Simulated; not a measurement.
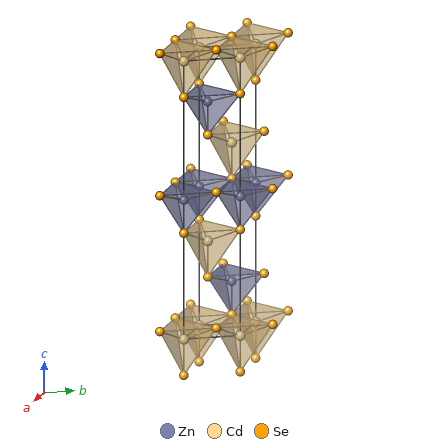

System: ZnCdSe₂, space group R3m (No. 160). The picture shows the conventional cell.

Structure:
```xyz
4
Lattice="2.1125 1.2196 6.9168 -2.1125 1.2196 6.9168 0.0000 -2.4393 6.9168" Properties=species:S:1:pos:R:3 pbc="T T T"
Zn    0.0000    0.0000   10.3712
Cd    0.0000    0.0000    0.0172
Se    0.0000    0.0000    2.7047
Se    0.0000    0.0000   12.8450
```

How it was computed, with an electronic-structure code: volume and cell lengths of one structure relaxed by several density functionals; plane waves with PAW datasets, Γ-centred k mesh. All runs: no spin polarisation.

occupations Gaussian; smearing width 0.02 eV.

The space group named is that of the starting cell.

Describe the result: the volume by functional. The cases: PBE; PBE+D3(BJ); LDA.

LDA gives 24.25 Å³/atom, PBE+D3(BJ) 25.47 Å³/atom and PBE 26.56 Å³/atom.

```json
{"functional": "PBE", "volume (Å³/atom)": "26.56", "gap on the k mesh (eV)": "0.612"}
{"functional": "PBE+D3(BJ)", "volume (Å³/atom)": "25.47", "gap on the k mesh (eV)": "0.704"}
{"functional": "LDA", "volume (Å³/atom)": "24.25", "gap on the k mesh (eV)": "0.586"}
```

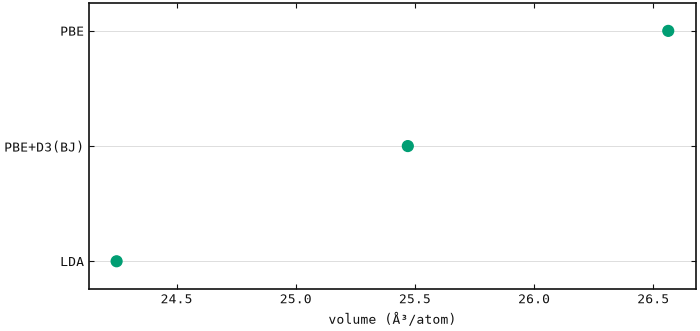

Note: a crossing between the sampled k points may be missed; odd k mesh can miss points on the zone edge.

Wall-clock times with 4 atoms in the input, where recorded: PBE+D3(BJ) cell relaxation, 80 s; LDA cell relaxation, 2.2 min. They ran on one thread of Intel Xeon 6975P-C (Granite Rapids). Launch command: `dft run input.yaml --threads 1 --pin off --max-ram 2560MiB --backend cpu --events-out ev --progress --plain --runs-dir out`. Each time covers all that its run computed. The hosts were shared with other jobs. The program was a development build.
